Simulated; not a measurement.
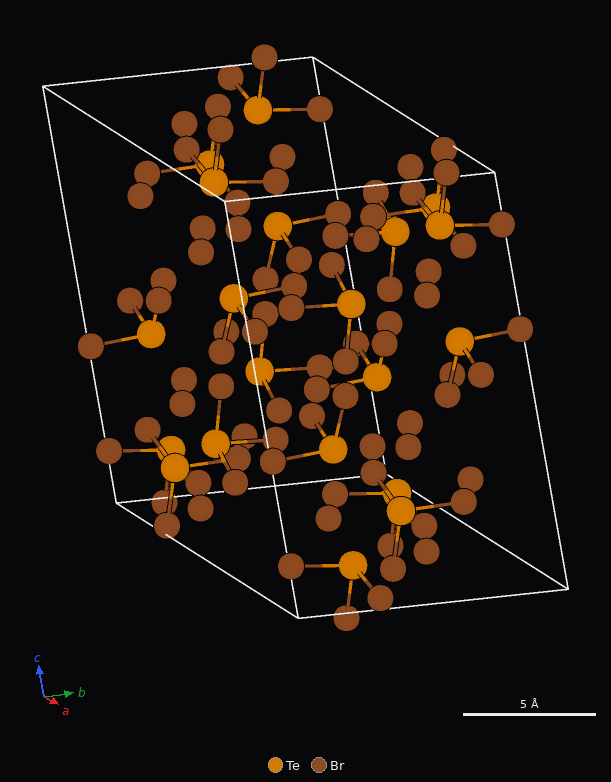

The structure as given in the input (ball-and-stick view of the cell 2 times as large as that of the calculation, set on its symmetry axes, seen slightly off an axis).

## Single-point calculation, with input and output: TeBr4 (part 1 of 2)

- system: TeBr4 (C2/c, 40 atoms in the cell)
- method: DFT PBE, scalar-relativistic, plane waves, PAW, no spin polarisation

The structure derives from a Materials Project entry. It belongs to a series of runs on one base structure; here: structure listed in a database for this formula (C2/c, No. 15).

**The input**
```yaml
crystal:
  lattice:
    - [9.0812157094, -5.5577388, 0.0]
    - [9.0812157094, 5.5577388, 0.0]
    - [-7.3381048586, 0.0, 14.6012037307]
  atoms:
    - { symbol: Te, position: [0.76736574, 0.23591134, 0.38951559] }
    - { symbol: Te, position: [0.23263426, 0.76408866, 0.61048441] }
    - { symbol: Te, position: [0.76408866, 0.23263426, 0.11048441] }
    - { symbol: Te, position: [0.23591134, 0.76736574, 0.88951559] }
    - { symbol: Te, position: [0.33711186, 0.38454725, 0.1824908] }
    - { symbol: Te, position: [0.66288814, 0.61545275, 0.8175092] }
    - { symbol: Te, position: [0.61545275, 0.66288814, 0.3175092] }
    - { symbol: Te, position: [0.38454725, 0.33711186, 0.6824908] }
    - { symbol: Br, position: [0.87316944, 0.36278432, 0.54907803] }
    - { symbol: Br, position: [0.12683056, 0.63721568, 0.45092197] }
    - { symbol: Br, position: [0.63721568, 0.12683056, 0.95092197] }
    - { symbol: Br, position: [0.36278432, 0.87316944, 0.04907803] }
    - { symbol: Br, position: [0.99308558, 0.00828571, 0.37580516] }
    - { symbol: Br, position: [0.00691442, 0.99171429, 0.62419484] }
    - { symbol: Br, position: [0.99171429, 0.00691442, 0.12419484] }
    - { symbol: Br, position: [0.00828571, 0.99308558, 0.87580516] }
    - { symbol: Br, position: [0.12144606, 0.62406886, 0.19192323] }
    - { symbol: Br, position: [0.87855394, 0.37593114, 0.80807677] }
    - { symbol: Br, position: [0.37593114, 0.87855394, 0.30807677] }
    - { symbol: Br, position: [0.62406886, 0.12144606, 0.69192323] }
    - { symbol: Br, position: [0.48996999, 0.50895745, 0.12446736] }
    - { symbol: Br, position: [0.51003001, 0.49104255, 0.87553264] }
    - { symbol: Br, position: [0.49104255, 0.51003001, 0.37553264] }
    - { symbol: Br, position: [0.50895745, 0.48996999, 0.62446736] }
    - { symbol: Br, position: [0.86648199, 0.35764158, 0.06259834] }
    - { symbol: Br, position: [0.13351801, 0.64235842, 0.93740166] }
    - { symbol: Br, position: [0.64235842, 0.13351801, 0.43740166] }
    - { symbol: Br, position: [0.35764158, 0.86648199, 0.56259834] }
    - { symbol: Br, position: [0.23699665, 0.2759437, 0.01535091] }
    - { symbol: Br, position: [0.76300335, 0.7240563, 0.98464909] }
    - { symbol: Br, position: [0.7240563, 0.76300335, 0.48464909] }
    - { symbol: Br, position: [0.2759437, 0.23699665, 0.51535091] }
    - { symbol: Br, position: [0.87889279, 0.37799571, 0.31345518] }
    - { symbol: Br, position: [0.12110721, 0.62200429, 0.68654482] }
    - { symbol: Br, position: [0.62200429, 0.12110721, 0.18654482] }
    - { symbol: Br, position: [0.37799571, 0.87889279, 0.81345518] }
    - { symbol: Br, position: [0.24874367, 0.26723788, 0.24659987] }
    - { symbol: Br, position: [0.75125633, 0.73276212, 0.75340013] }
    - { symbol: Br, position: [0.73276212, 0.75125633, 0.25340013] }
    - { symbol: Br, position: [0.26723788, 0.24874367, 0.74659987] }
basis:
  ecutwfc: 420
kpoints:
  mp_grid: { grid: [2, 2, 2] }
hamiltonian:
  xc: pbe
scf:
  occupations: { method: gaussian, width: 0.1 }
  lower_state_search: "off"
output:
  forces: true
  stress: true
  eigenvalues: true
```

Machine: 8 threads of Intel Xeon (Granite Rapids), 192 GiB of memory available, shared host.

Run as:
```bash
dft run input.yaml --threads 8 --pin off --max-ram 20480MiB --backend cpu --events-out ev --progress --plain --runs-dir out
```

**What the program printed**
```
Engine: dft, x86_64-unknown-linux-gnu
Pseudopotentials: kind: paw
Pseudopotential: Te, paw, valence charge 16, recommended cutoff 420 eV (normal), Te.paw
Pseudopotential: Br, paw, valence charge 7, recommended cutoff 420 eV (normal), Br.paw
Functional definition: PBE
  parameter kappa = 0.804
  parameter beta = 0.06672455060314922
  exchange = pbe_x(kappa = kappa, mu = beta*pi^2/3)
  correlation = pbe_c(beta = beta)
Crystal: 40 atoms, lattice volume = 1473.875 Å³
Basis set: ecut = 420 eV, 28789 PW (Γ), exchange–correlation on 144×144×240 points (8 copies of the dense FFT grid, shifted against one another)
Bands: 216, of which v1, the nominal top of the filled ones, is band 176 counted from 1 (175 counted from 0)
Symmetry: 4 space group operations
Space group: C2/c (ITA 15), of the structure as read, at distance tolerance 1.1e-4 Å
k-points: 6 of 8
Non-local potential: Te, projectors of the file, l = 0: 2, l = 1: 2, l = 2: 2, l = 3: 2
Non-local potential: Br, projectors of the file, l = 0: 2, l = 1: 2, l = 2: 2
PAW form: soft (Blöchl's): semilocal exchange-correlation on the pseudo side does not see the compensation charge
PAW one-centre angular grid: Te, 590 points (default); XC on 64 Gauss nodes
PAW one-centre angular grid: Br, 110 points (default); XC on 64 Gauss nodes
Initial density: superposition of atomic densities (neutral atoms: chi_scale 0, normalization atom), corrected by the library's trained network
Initial wavefunctions: pseudopotential atomic-orbital guess
Functional: x = pbe(κ = 0.804, μ = 0.2195149727645171), c = pbe(β = 0.06672455060314922)
SCF iter   1: F=—  HF=-144916.458045 eV  |F-HF|=—  |Δ(HF+E_count)|=         —  Δρ=1.28e-3  dr2=7.95e-2  ethr=1.77e-3  ⟨swp⟩=11.3  Hψ=7053  notcnv=0  defer=35
preconditioner: auto → Resta (q_TF=auto, 2.149 Å⁻¹)  ε∞=3.7  [insulator: Δε(μ)=2.468 eV  Ē_g=9.787 eV  σ=0.100 eV  W_gap=1.00  n_scr=252 (ndim 8)  ℏωp=16.0 eV  f_vac=0.085  D(μ)=0.00/eV (n_scr^D=0)  ε∞_Penn≈3.7]
SCF iter   2: F=—  HF=-144916.459303 eV  |F-HF|=—  |Δ(HF+E_count)|=   1.26e-3  Δρ=5.60e-4  dr2=4.61e-3  ethr=2.26e-5  ⟨swp⟩=2.7  Hψ=2462  notcnv=0  defer=39
SCF iter   3: F=—  HF=-144916.460661 eV  |F-HF|=—  |Δ(HF+E_count)|=   1.36e-3  Δρ=3.16e-4  dr2=1.11e-3  ethr=1.31e-6  ⟨swp⟩=2.2  Hψ=1750  notcnv=0
automatic band count: iteration 3 solves 204 bands in place of 216: the levels show a gap, and the empty bands left out lie too high to hold charge; the band table lists the bands solved (type scf.n_extra_bands for more)
SCF iter   4: F=—  HF=-144916.461761 eV  |F-HF|=—  |Δ(HF+E_count)|=   1.10e-3  Δρ=5.27e-5  dr2=5.83e-5  ethr=3.15e-7  ⟨swp⟩=2.0  Hψ=1927  notcnv=0
SCF iter   5: F=—  HF=-144916.461481 eV  |F-HF|=—  |Δ(HF+E_count)|=   2.80e-4  Δρ=2.14e-5  dr2=1.15e-5  ethr=1.66e-8  ⟨swp⟩=2.0  Hψ=1882  notcnv=0
SCF iter   6: F=—  HF=-144916.461489 eV  |F-HF|=—  |Δ(HF+E_count)|=   7.91e-6  Δρ=7.65e-6  dr2=2.39e-6  ethr=3.27e-9  ⟨swp⟩=2.2  Hψ=1721  notcnv=0
SCF iter   7: F=—  HF=-144916.461490 eV  |F-HF|=—  |Δ(HF+E_count)|=   7.06e-7  Δρ=3.14e-6  dr2=2.78e-7  ethr=6.79e-10  ⟨swp⟩=2.0  Hψ=1765  notcnv=0
SCF iter   8: F=-144916.461490 eV  HF=-144916.461490 eV  |F-HF|=4.28e-9  |Δ(HF+E_count)|=   1.03e-7  Δρ=1.08e-6  dr2=4.06e-8  ethr=2.84e-11  ⟨swp⟩=12.2  Hψ=5218  notcnv=0
SCF 1 converged in 8 iterations: F = -144916.461490 eV  dr2 = 4.06e-8
  greatest PAW one-centre occupation: 0.998 electrons in one spin orbital (limit 2), on the Te atom at site 5 (counted from 0), in its partial waves of l = 2
```

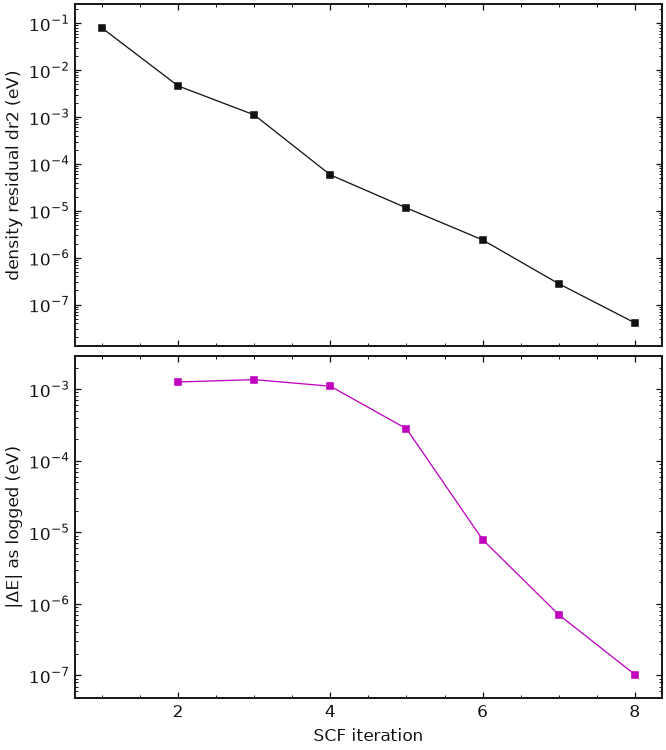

Convergence of the self-consistent field: density residual dr2 and size of the energy change against the SCF iteration. The residual falls at every step.

```
SCF converged after 8 iterations
Free energy (F): -144916.461490 eV
Harris-Foulkes:  -144916.461490 eV  (|F-HF|=4.28e-9)
Internal energy: -144916.461490 eV  (E = F + TS)
E sigma→0 (E₀):  -144916.461490 eV
Fermi energy:    2.912687 eV
--- Per-component energies (eV) ---
  E_band       = -3786.170850
  E_kinetic    = 5677.637980
  E_local      = -26784.779092  (includes V_loc(G=0)·N_el)
  E_nonlocal   = -235.491050
  E_hartree    = 12533.097788
  E_xc         = -9427.690005
  E_vxc        = -4106.277432  (∫ρ·V_xc dr)
  E_paw        = -109189.377255  (= ΣΔE_a)
  E_vpaw       = -3403.450978  (= ΣTr[D̂ρ^β])
  E_aug_tail   = -0.001565  (compensation charges beyond the density's cutoff)
  E_ewald      = -17489.858291
  E_smearing   = -0.000000  (= −TS)
  E_closure    = -0.000000  (closes the sum)
  Σ components = -144916.461490   (vs F -144916.461490, Δ=0.00e0)
--- Forces (eV/Å), atoms counted from 1 ---
  atom   1  Te     0.07772761     0.15277535    -0.22030158
  atom   2  Te    -0.07772761    -0.15277535     0.22030158
  atom   3  Te    -0.07772761     0.15277535     0.22030158
  atom   4  Te     0.07772761    -0.15277535    -0.22030158
  atom   5  Te     0.21946695    -0.15856082     0.07189491
  atom   6  Te    -0.21946695     0.15856082    -0.07189491
  atom   7  Te    -0.21946695    -0.15856082    -0.07189491
  atom   8  Te     0.21946695     0.15856082     0.07189491
  atom   9  Br     0.10200492     0.02255444     0.21244921
  atom  10  Br    -0.10200492    -0.02255444    -0.21244921
  atom  11  Br    -0.10200492     0.02255444    -0.21244921
  atom  12  Br     0.10200492    -0.02255444     0.21244921
  atom  13  Br     0.02416259    -0.20979895    -0.04361357
  atom  14  Br    -0.02416259     0.20979895     0.04361357
  atom  15  Br    -0.02416259    -0.20979895     0.04361357
  atom  16  Br     0.02416259     0.20979895    -0.04361357
  atom  17  Br     0.02266993     0.21171698     0.01730593
  atom  18  Br    -0.02266993    -0.21171698    -0.01730593
  atom  19  Br    -0.02266993     0.21171698    -0.01730593
  atom  20  Br     0.02266993    -0.21171698     0.01730593
  atom  21  Br    -0.02125608    -0.01500305     0.01038982
  atom  22  Br     0.02125608     0.01500305    -0.01038982
  atom  23  Br     0.02125608    -0.01500305    -0.01038982
  atom  24  Br    -0.02125608     0.01500305     0.01038982
  atom  25  Br     0.20592435     0.02608397    -0.05118581
  atom  26  Br    -0.20592435    -0.02608397     0.05118581
  atom  27  Br    -0.20592435     0.02608397     0.05118581
  atom  28  Br     0.20592435    -0.02608397    -0.05118581
  atom  29  Br    -0.04260132    -0.01228355    -0.19988268
  atom  30  Br     0.04260132     0.01228355     0.19988268
  atom  31  Br     0.04260132    -0.01228355     0.19988268
  atom  32  Br    -0.04260132     0.01228355    -0.19988268
  atom  33  Br     0.00624334    -0.00159765     0.00138991
  atom  34  Br    -0.00624334     0.00159765    -0.00138991
  atom  35  Br    -0.00624334    -0.00159765    -0.00138991
  atom  36  Br     0.00624334     0.00159765     0.00138991
  atom  37  Br    -0.20560395    -0.03138267     0.09541734
  atom  38  Br     0.20560395     0.03138267    -0.09541734
  atom  39  Br     0.20560395    -0.03138267    -0.09541734
  atom  40  Br    -0.20560395     0.03138267     0.09541734
  max |Σ_I F_I| component: 8.33e-17 eV/Å
--- Stress (GPa, compression-positive) ---
        1.130360       0.000000       0.009270
        0.000000       1.090008      -0.000000
        0.009270      -0.000000       1.127050
  P = ⅓ Tr σ = 1.1158 GPa (11.158 kbar)
--- Band table (eV; the first three rows and the last of 6) ---
  k-point 0: bands = ["-36.0208", "-36.0208", "-36.0208", "-36.0208", "-36.0206", "-36.0206", "-36.0206", "-36.0206", "-35.9903", "-35.9903", "-35.9902", "-35.9902", "-35.9901", "-35.9901", "-35.9901", "-35.9901", "-35.9880", "-35.9880", "-35.9878", "-35.9878", "-35.9868", "-35.9868", "-35.9868", "-35.9868", "-35.9745", "-35.9745", "-35.9743", "-35.9743", "-35.9536", "-35.9536", "-35.9536", "-35.9536", "-35.9525", "-35.9525", "-35.9523", "-35.9523", "-35.9383", "-35.9383", "-35.9382", "-35.9382",
      "-13.0911", "-13.0049", "-12.9277", "-12.8642", "-12.8612", "-12.8522", "-12.8488", "-12.8464", "-11.8919", "-11.8802", "-11.8757", "-11.8649", "-11.8612", "-11.8496", "-11.8453", "-11.8437", "-11.8280", "-11.8270", "-11.8176", "-11.8051", "-11.8025", "-11.7905", "-11.7865", "-11.7665", "-11.6993", "-11.6974", "-11.5339", "-11.5245", "-11.5204", "-11.5123", "-11.5018", "-11.4981", "-8.5087", "-8.4797", "-8.4709", "-8.4694", "-8.4683", "-8.4325", "-8.3340", "-8.2366",
      "-2.7141", "-2.6322", "-2.5903", "-2.5847", "-2.3796", "-2.3663", "-2.3463", "-2.3427", "-2.3368", "-2.3277", "-2.2597", "-2.2375", "-2.2079", "-2.2016", "-2.1683", "-2.1556", "-2.1355", "-2.0865", "-2.0631", "-1.9789", "-1.9641", "-1.9566", "-1.9381", "-1.9064", "-0.3632", "-0.2404", "-0.2362", "-0.2123", "-0.2079", "-0.1534", "-0.1428", "-0.1331", "-0.0791", "-0.0230", "0.0474", "0.0951", "0.1059", "0.1198", "0.1452", "0.2220",
      "0.2907", "0.3039", "0.3365", "0.3396", "0.3647", "0.4196", "0.4603", "0.4706", "0.5393", "0.5860", "0.6009", "0.6308", "0.6415", "0.6526", "0.6544", "0.6776", "0.6853", "0.6914", "0.6963", "0.7778", "0.7845", "0.8093", "0.8343", "0.9002", "0.9005", "0.9121", "0.9288", "0.9555", "0.9775", "1.0168", "1.0456", "1.0799", "1.0965", "1.1230", "1.1394", "1.1721", "1.1894", "1.2002", "1.2207", "1.2307",
      "1.2432", "1.2432", "1.2664", "1.2862", "1.2987", "1.3027", "1.3365", "1.3391", "1.3405", "1.4124", "1.4549", "1.5167", "1.5469", "1.5554", "1.5673", "1.6417", "4.3095", "4.3109", "4.3408", "4.3816", "4.4468", "4.5081", "4.5341", "4.5568", "4.5755", "4.6520", "4.6669", "4.6684", "4.7273", "4.7369", "4.7524", "4.7755", "4.8018", "4.8095", "4.8303", "4.8646", "4.9312", "4.9999", "5.0844", "5.0908",
      "7.9778", "8.4033", "8.7444", "8.8298"]
```

Cost: the PBE single point behind this (40 atoms in its input) took 9.7 s of wall time on 8 threads of Intel Xeon 6975P-C (Granite Rapids). The machine was shared, and the program was a development build.
